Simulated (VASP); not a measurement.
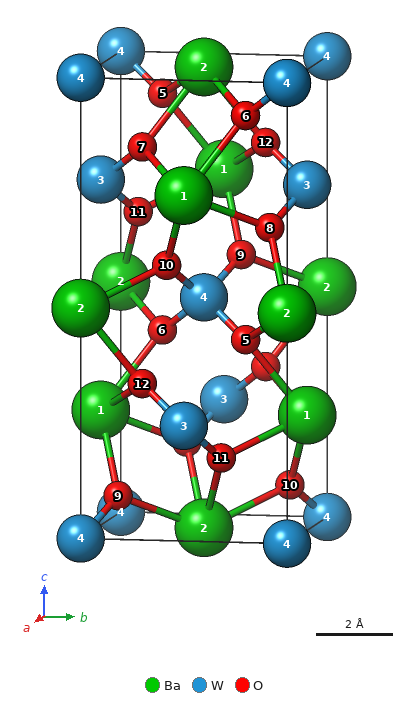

Fig. 1: The input geometry (ball-and-stick view of the cell 2 times as large as that of the calculation, set on its symmetry axes, seen slightly off an axis; atoms are numbered from 1 in the order of the input). An atom can appear more than once, as a periodic image.

# Run report: BaWO$_{4}$, geometry relaxation (part 1 of 4)

BaWO$_{4}$ (12 atoms in the cell), computed with Kohn-Sham DFT of a periodic cell, LDA, VASP PAW LDA potentials, recommended, no spin polarisation (VASP 6.6.1).

The structure derives from a Materials Project entry.

## INCAR
```
PREC = Accurate ; ENCUT = 600
EDIFF = 1E-7 ; ISMEAR = 0
SIGMA = 0.03 ; LREAL = False
LASPH = True ; NELM = 80
ALGO = Normal ; ISIF = 3
LWAVE = False ; LCHARG = False
GGA = CA ; IBRION = 2
NSW = 90 ; EDIFFG = -0.005
KPAR = 4
```

## KPOINTS
```
Automatic mesh
0
Gamma
  8 8 8
```

## POSCAR
```
BaWO4                                   
1.0
   -2.7879112685      2.7879112612      6.1608277267
    2.7879112685     -2.7879112612      6.1608277267
    2.7879112612      2.7879112685     -6.1608277267
  Ba              W               O             
     2     2     8
Direct
     0.2500000000000000    0.7500000000000000    0.5000000000000000
     0.5000000000000000    0.5000000000000000    0.0000000000000000
     0.7500000000000000    0.2500000000000000    0.5000000000000000
     0.0000000000000000    0.0000000000000000    0.0000000000000000
     0.1468257392967463    0.0553671082320324    0.3647769050489894
     0.6905902031830428    0.7820488342477571    0.6352230949510105
     0.0594097968169571    0.4679511657522432    0.8647769050489895
     0.5320488342477571    0.3968257392967464    0.5914586310647140
     0.2179511657522432    0.8531742607032535    0.9085413689352860
     0.9446328917679675    0.3094097968169570    0.0914586310647139
     0.8053671082320325    0.9405902031830428    0.4085413689352860
     0.6031742607032535    0.1946328917679676    0.1352230949510105
```

Machine: 4 threads of Intel Xeon (Sapphire Rapids), 64 GiB of memory available, shared host.

Launch command:
```bash
cat potpaw_LDA.64/Ba_sv/POTCAR potpaw_LDA.64/W_sv/POTCAR potpaw_LDA.64/O/POTCAR > POTCAR
mpirun -np 4 vasp_std > vasp.out
```

## OSZICAR
```
N       E                     dE             d eps       ncg     rms          rms(c)
DAV:   1     0.982311507136E+03    0.98231E+03   -0.55574E+04  9428   0.186E+03
DAV:   2    -0.485560965163E+02   -0.10309E+04   -0.99795E+03 11105   0.468E+02
DAV:   3    -0.129835904369E+03   -0.81280E+02   -0.80891E+02 11111   0.133E+02
DAV:   4    -0.132012362538E+03   -0.21765E+01   -0.21713E+01 12120   0.208E+01
DAV:   5    -0.132069829773E+03   -0.57467E-01   -0.57434E-01 12472   0.292E+00    0.774E+01
DAV:   6    -0.111097992743E+03    0.20972E+02   -0.15128E+02 12153   0.573E+01    0.185E+01
DAV:   7    -0.110286013955E+03    0.81198E+00   -0.26463E+01 10094   0.233E+01    0.219E+01
DAV:   8    -0.109800902847E+03    0.48511E+00   -0.29946E+00 10919   0.102E+01    0.517E+00
DAV:   9    -0.109751172528E+03    0.49730E-01   -0.31112E-01 10893   0.291E+00    0.949E-01
DAV:  10    -0.109748781161E+03    0.23914E-02   -0.41843E-02 11896   0.897E-01    0.200E-01
DAV:  11    -0.109749326140E+03   -0.54498E-03   -0.28448E-03 11008   0.233E-01    0.114E-01
DAV:  12    -0.109749315284E+03    0.10856E-04   -0.25215E-04 11632   0.797E-02    0.296E-02
DAV:  13    -0.109749316875E+03   -0.15914E-05   -0.37844E-05 11272   0.270E-02    0.609E-03
DAV:  14    -0.109749316880E+03   -0.50532E-08   -0.23470E-06 11208   0.734E-03    0.427E-03
DAV:  15    -0.109749316888E+03   -0.81109E-08   -0.14521E-06 10096   0.554E-03    0.170E-03
DAV:  16    -0.109749316885E+03    0.28122E-08   -0.12164E-07  6552   0.170E-03
   1 F= -.10974932E+03 E0= -.10974932E+03  d E =-.109749E+03
       N       E                     dE             d eps       ncg     rms          rms(c)
DAV:   1    -0.109749744228E+03   -0.42734E-03   -0.12987E-02 10720   0.702E-01    0.256E-01
DAV:   2    -0.109749384865E+03    0.35936E-03   -0.10916E-03 10350   0.175E-01    0.757E-02
DAV:   3    -0.109749328892E+03    0.55973E-04   -0.30580E-04 10568   0.749E-02    0.211E-02
DAV:   4    -0.109749325139E+03    0.37528E-05   -0.28594E-05 10616   0.256E-02    0.183E-02
DAV:   5    -0.109749324629E+03    0.51022E-06   -0.52637E-06 12584   0.944E-03    0.109E-02
DAV:   6    -0.109749323995E+03    0.63412E-06   -0.42836E-06 10232   0.835E-03    0.499E-03
DAV:   7    -0.109749324040E+03   -0.44751E-07   -0.15321E-07  6640   0.191E-03
   2 F= -.10974932E+03 E0= -.10974932E+03  d E =-.715432E-05
       N       E                     dE             d eps       ncg     rms          rms(c)
DAV:   1    -0.109749411208E+03   -0.87213E-04   -0.23482E-03 10741   0.299E-01    0.109E-01
DAV:   2    -0.109749345666E+03    0.65542E-04   -0.19886E-04 10307   0.742E-02    0.324E-02
DAV:   3    -0.109749335536E+03    0.10130E-04   -0.55156E-05 10631   0.319E-02    0.903E-03
DAV:   4    -0.109749334893E+03    0.64278E-06   -0.53116E-06 10455   0.110E-02    0.773E-03
DAV:   5    -0.109749334796E+03    0.97294E-07   -0.83166E-07 11384   0.382E-03
   3 F= -.10974933E+03 E0= -.10974933E+03  d E =-.179106E-04
       N       E                     dE             d eps       ncg     rms          rms(c)
DAV:   1    -0.109749343643E+03   -0.87497E-05   -0.28599E-04 10855   0.106E-01    0.376E-02
DAV:   2    -0.109749334972E+03    0.86709E-05   -0.24661E-05 10251   0.263E-02    0.109E-02
DAV:   3    -0.109749333661E+03    0.13112E-05   -0.74387E-06 10808   0.117E-02    0.368E-03
DAV:   4    -0.109749333584E+03    0.76461E-07   -0.69043E-07  8359   0.399E-03
   4 F= -.10974933E+03 E0= -.10974933E+03  d E =-.166990E-04
       N       E                     dE             d eps       ncg     rms          rms(c)
DAV:   1    -0.109749417067E+03   -0.83406E-04   -0.10848E-02  9506   0.522E-01    0.555E-02
DAV:   2    -0.109749363636E+03    0.53430E-04   -0.32218E-04 10296   0.970E-02    0.372E-02
DAV:   3    -0.109749353857E+03    0.97790E-05   -0.50888E-05 10296   0.292E-02    0.279E-02
DAV:   4    -0.109749353713E+03    0.14445E-06   -0.66859E-06 11454   0.144E-02    0.233E-02
DAV:   5    -0.109749353139E+03    0.57363E-06   -0.27504E-06 10879   0.784E-03    0.346E-03
DAV:   6    -0.109749352945E+03    0.19356E-06   -0.16552E-06  9664   0.509E-03    0.101E-03
DAV:   7    -0.109749352940E+03    0.50022E-08   -0.50071E-08  6342   0.119E-03
   5 F= -.10974935E+03 E0= -.10974935E+03  d E =-.193561E-04
       N       E                     dE             d eps       ncg     rms          rms(c)
DAV:   1    -0.109749353068E+03   -0.12254E-06   -0.10622E-05  9694   0.163E-02    0.174E-03
DAV:   2    -0.109749353021E+03    0.46759E-07   -0.30276E-07  8278   0.301E-03
   6 F= -.10974935E+03 E0= -.10974935E+03  d E =-.194369E-04
       N       E                     dE             d eps       ncg     rms          rms(c)
DAV:   1    -0.109749460499E+03   -0.10743E-03   -0.57015E-03  9750   0.428E-01    0.104E-01
DAV:   2    -0.109749374317E+03    0.86182E-04   -0.28952E-04  9259   0.928E-02    0.287E-02
DAV:   3    -0.109749360023E+03    0.14294E-04   -0.88396E-05 10759   0.385E-02    0.139E-02
DAV:   4    -0.109749358966E+03    0.10571E-05   -0.79269E-06 10341   0.139E-02    0.134E-02
DAV:   5    -0.109749358894E+03    0.71312E-07   -0.19430E-06 11751   0.587E-03    0.678E-03
DAV:   6    -0.109749358602E+03    0.29192E-06   -0.18736E-06  9602   0.548E-03    0.210E-03
DAV:   7    -0.109749358607E+03   -0.45547E-08   -0.56435E-08  5646   0.118E-03
   7 F= -.10974936E+03 E0= -.10974936E+03  d E =-.558560E-05
```

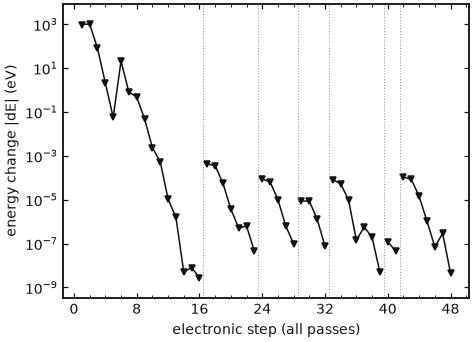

Fig. 2: Convergence of the self-consistent field: energy change |dE| against the electronic step. Each stretch between dotted lines is the SCF of one geometry step of a relaxation. The 7 ionic steps take 2 to 16 electronic steps each. The density is held fixed in the first few steps, and dE rises again when its update begins.

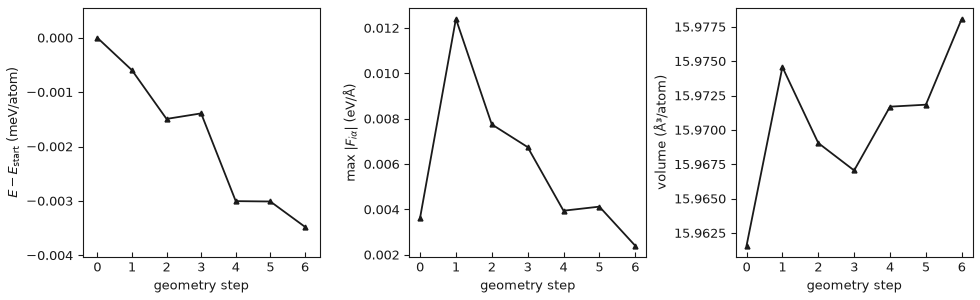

Fig. 3: Progress of the relaxation, step by step (steps are counted from 0). The atoms keep their places relative to the cell (all moves are under 0.005 Å). The energy falls by next to nothing (0.0 meV per atom) in 6 geometry steps. The largest force component goes from 0.0036 to 0.0024 eV/Å.

## Parts of OUTCAR
```
PREC = Accurate
   ENCUT = 600
   EDIFF = 1E-7
   ISMEAR = 0
   LREAL = False
   LASPH = True
   NELM = 80
   ISIF = 3
   GGA = CA
   IBRION = 2
   NSW = 90
   EDIFFG = -0.005

 ion  position               nearest neighbor table
   1  0.250  0.750  0.500-   5 2.68  10 2.68   6 2.68   9 2.68   7 2.72  11 2.72  12 2.72   8 2.72
                             3 3.94   3 3.94   3 3.94   3 3.94   2 4.15   2 4.15   2 4.15   2 4.15
   2  0.500  0.500  0.000-  11 2.68  12 2.68   7 2.68   8 2.68   6 2.72  10 2.72   5 2.72   9 2.72
                             4 3.94   4 3.94   4 3.94   4 3.94   1 4.15   1 4.15   1 4.15   1 4.15
   3  0.750  0.250  0.500-   8 1.79   7 1.79  11 1.79  12 1.79   1 3.94   1 3.94   1 3.94   1 3.94

   4  0.000  0.000  0.000-   9 1.79   6 1.79   5 1.79  10 1.79   2 3.94   2 3.94   2 3.94   2 3.94

   5  0.147  0.055  0.365-   4 1.79   1 2.68   2 2.72
   6  0.691  0.782  0.635-   4 1.79   1 2.68   2 2.72
   7  0.059  0.468  0.865-   3 1.79   2 2.68   1 2.72
   8  0.532  0.397  0.591-   3 1.79   2 2.68   1 2.72
   9  0.218  0.853  0.909-   4 1.79   1 2.68   2 2.72
  10  0.945  0.309  0.091-   4 1.79   1 2.68   2 2.72
  11  0.805  0.941  0.409-   3 1.79   2 2.68   1 2.72
  12  0.603  0.195  0.135-   3 1.79   2 2.68   1 2.72

  LATTYP: Found a body centered tetragonal cell.
 ALAT       =     5.5758225297
 C/A-ratio  =     2.2098363762

  Lattice vectors:

 A1 = (  -2.7879112685,   2.7879112612,   6.1608277267)
 A2 = (   2.7879112685,  -2.7879112612,   6.1608277267)
 A3 = (   2.7879112612,   2.7879112685,  -6.1608277267)

Analysis of symmetry for initial positions (statically):
=====================================================================
 Subroutine PRICEL returns:
 Original cell was already a primitive cell.

 Routine SETGRP: Setting up the symmetry group for a
 body centered tetragonal supercell.

 Subroutine GETGRP returns: Found  8 space group operations
 (whereof  4 operations were pure point group operations)
 out of a pool of 16 trial point group operations.

The static configuration has the point symmetry S_4 .
 The point group associated with its full space group is C_4h.

Analysis of symmetry for dynamics (positions and initial velocities):
=====================================================================
 Subroutine PRICEL returns:
 Original cell was already a primitive cell.

 Routine SETGRP: Setting up the symmetry group for a
 body centered tetragonal supercell.

 Subroutine GETGRP returns: Found  8 space group operations
 (whereof  4 operations were pure point group operations)
 out of a pool of 16 trial point group operations.

The dynamic configuration has the point symmetry S_4 .
 The point group associated with its full space group is C_4h.

 Subroutine INISYM returns: Found  8 space group operations
 (whereof  4 operations are pure point group operations),
 and found     1 'primitive' translations

----------------------------------------------------------------------------------------

                                     Primitive cell

  volume of cell :     191.5389

  direct lattice vectors                    reciprocal lattice vectors
    -2.787911268  2.787911261  6.160827727    -0.000000000  0.179345737  0.081157926
     2.787911268 -2.787911261  6.160827727     0.179345737  0.000000000  0.081157926
     2.787911261  2.787911268 -6.160827727     0.179345737  0.179345737  0.000000000

  length of vectors
     7.314417046  7.314417046  7.314417046     0.196854013  0.196854013  0.253633173

  position of ions in fractional coordinates (direct lattice)
     0.250000000  0.750000000  0.500000000
     0.500000000  0.500000000  0.000000000
     0.750000000  0.250000000  0.500000000
     0.000000000  0.000000000  0.000000000
     0.146825739  0.055367108  0.364776905
     0.690590203  0.782048834  0.635223095
     0.059409797  0.467951166  0.864776905
     0.532048834  0.396825739  0.591458631
     0.217951166  0.853174261  0.908541369
     0.944632892  0.309409797  0.091458631
     0.805367108  0.940590203  0.408541369
     0.603174261  0.194632892  0.135223095

  ion indices of the primitive-cell ions
   primitive index   ion index
                 1           1
                 2           2
                 3           3
                 4           4
                 5           5
                 6           6
                 7           7
                 8           8
                 9           9
                10          10
                11          11
                12          12

----------------------------------------------------------------------------------------

 KPOINTS: Automatic mesh

Automatic generation of k-mesh.
 Grid dimensions read from file:
 generate k-points for:    8    8    8

 Generating k-lattice:

  Cartesian coordinates                     Fractional coordinates (reciprocal lattice)
    -0.000000000  0.022418217  0.010144741     0.125000000 -0.000000000  0.000000000
     0.022418217  0.000000000  0.010144741     0.000000000  0.125000000  0.000000000
     0.022418217  0.022418217  0.000000000     0.000000000 -0.000000000  0.125000000

  Length of vectors
     0.024606752  0.024606752  0.031704147

  Shift w.r.t. Gamma in fractional coordinates (k-lattice)
     0.000000000  0.000000000  0.000000000

 Subroutine IBZKPT returns following result:
 ===========================================

 Found     78 irreducible k-points:

 Following reciprocal coordinates:
            Coordinates               Weight
  0.000000  0.000000  0.000000      1.000000
  0.125000 -0.000000  0.000000      8.000000
  0.250000 -0.000000  0.000000      8.000000
  0.375000 -0.000000  0.000000      8.000000
  0.500000 -0.000000  0.000000      4.000000
  0.125000  0.125000  0.000000      8.000000
  0.250000  0.125000 -0.000000      8.000000
 -0.250000 -0.125000  0.375000      8.000000
  0.375000  0.125000  0.000000      8.000000
 -0.375000 -0.125000  0.500000      8.000000
  0.500000  0.125000  0.000000      8.000000
  0.500000 -0.125000 -0.375000      8.000000
 -0.375000  0.125000  0.000000      8.000000
  0.375000 -0.125000 -0.250000      8.000000
 -0.250000  0.125000  0.000000      8.000000
  0.250000 -0.125000 -0.125000      8.000000
 -0.125000  0.125000  0.000000      4.000000
  0.250000  0.250000  0.000000      8.000000
  0.375000  0.250000  0.000000      8.000000
 -0.375000 -0.250000 -0.375000      8.000000
  0.500000  0.250000 -0.000000      8.000000
  0.500000 -0.250000 -0.250000      8.000000
 -0.375000  0.250000  0.000000      8.000000
  0.375000 -0.250000 -0.125000      8.000000
 [... further k-points ...]
   k-points           NKPTS =     78   k-points in BZ     NKDIM =     78   number of bands    NBANDS=     57
   number of dos      NEDOS =    301   number of ions     NIONS =     12
   total plane-waves  NPLWV = 216000
   dimension x,y,z NGX =    60 NGY =   60 NGZ =   60
   dimension x,y,z NGXF=   120 NGYF=  120 NGZF=  120
   ions per type =               2   2   8
   NGX,Y,Z   is equivalent  to a cutoff of  13.64, 13.64, 13.64 a.u.
   NGXF,Y,Z  is equivalent  to a cutoff of  27.27, 27.27, 27.27 a.u.
 SYSTEM =  unknown system
   PREC   = accura    normal or accurate (medium, high low for compatibility)
   ISTART =      0    job   : 0-new  1-cont  2-samecut
   ICHARG =      2    charge: 1-file 2-atom 10-const
   ISPIN  =      1    spin polarized calculation?
   LNONCOLLINEAR =      F non collinear calculations
   LSORBIT =      F    spin-orbit coupling
   LASPH  =      T    aspherical Exc in radial PAW
   ENCUT  =  600.0 eV  44.10 Ry    6.64 a.u.  14.61 14.61 14.61*2*pi/ulx,y,z
   NELM   =     80;   NELMIN=  2; NELMDL= -5     # of ELM steps
   EDIFF  = 0.1E-06   stopping-criterion for ELM
   LREAL  =      F    real-space projection
   EDIFFG = -.5E-02   stopping-criterion for IOM
   NSW    =     90    number of steps for IOM
   IBRION =      2    ionic relax: 0-MD 1-quasi-New 2-CG
   NFREE  =      1    steps in history (QN), initial steepest desc. (CG)
   ISIF   =      3    stress and relaxation
   ISYM   =      2    0-nonsym 1-usesym 2-fastsym
   POTIM  = 0.5000    time-step for ionic-motion
   TEBEG  =    0.0;   TEEND  =   0.0 temperature during run
   PSTRESS=    0.0 pullay stress
   NELECT =      96.0000    total number of electrons
   NUPDOWN=      -1.0000    fix difference up-down
   EMIN   =  10.00;   EMAX   =-10.00  energy-range for DOS
   EFERMI =   0.00;   METHOD = LEGACY
   ISMEAR =     0;   SIGMA  =   0.03  broadening in eV -4-tet -1-fermi 0-gaus
   EFERMI_NEDOS =   21; number of points for ismear=-14 and -15
   IALGO  =     38    algorithm
   IMIX   =      4    mixing-type and parameters
     AMIX     =   0.40;   BMIX     =  1.00
     AMIX_MAG =   1.60;   BMIX_MAG =  1.00
  volume/ion in A,a.u.               =      15.96       107.71
  Fermi-wavevector in a.u.,A,eV,Ry     =   1.300408  2.457415 23.008277  1.691061
  Thomas-Fermi vector in A             =   2.431609
   LORBIT       =      0    0 simple, 1 ext, 2 COOP (PROOUT), +10 PAW based schemes
   GGA     = CA    functional components
   LHFCALC =     F    Hartree Fock is set to
   AEXX    =    0.0000 exact exchange contribution
   IVDW    =     0    specifies the selected vdW correction
   LEPSILON=     F    determine dielectric tensor
   LRPA    =     F    only Hartree local field effects (RPA)
 conjugate gradient relaxation of ions
 non-spin polarized calculation
 Gauss-broadening in eV      SIGMA  =   0.03
  energy-cutoff  :      600.00
  volume of cell :      191.54
 maximum number of plane-waves:      6416
 NGX is ok and might be reduce to    60
   NGX = 29   NGY = 29   NGZ = 29

--------------------------------------- Ionic step        1  -------------------------------------------

 number of electron      95.9999997 magnetization

 Free energy of the ion-electron system (eV)
  ---------------------------------------------------
  ext. energy  EPLUGINS =         0.00000000
  ---------------------------------------------------
  free energy    TOTEN  =      -109.74931689 eV

  energy without entropy =     -109.74931689  energy(sigma->0) =     -109.74931689

------------------------ aborting loop because EDIFF is reached ----------------------------------------

  FORCE on cell =-STRESS in cart. coord.  units (eV):
  Direction    XX          YY          ZZ          XY          YZ          ZX
  --------------------------------------------------------------------------------------
  -------------------------------------------------------------------------------------
  Total        0.0723160      0.0723160      0.0578843      0.0000000      0.0000000      0.0000000
  in kB        0.6049065      0.6049065      0.4841885      0.0000002      0.0000000      0.0000000
  external PRESSURE =       0.5646672 kB  Pullay stress =       0.0000000 kB

 VOLUME and BASIS-vectors are now :
```

The LDA cell relaxation behind this (12 atoms in its input) needed 16 min of wall time on 4 MPI ranks of Intel Xeon Platinum 8488C (Sapphire Rapids). The machine was shared, so the time is rough.
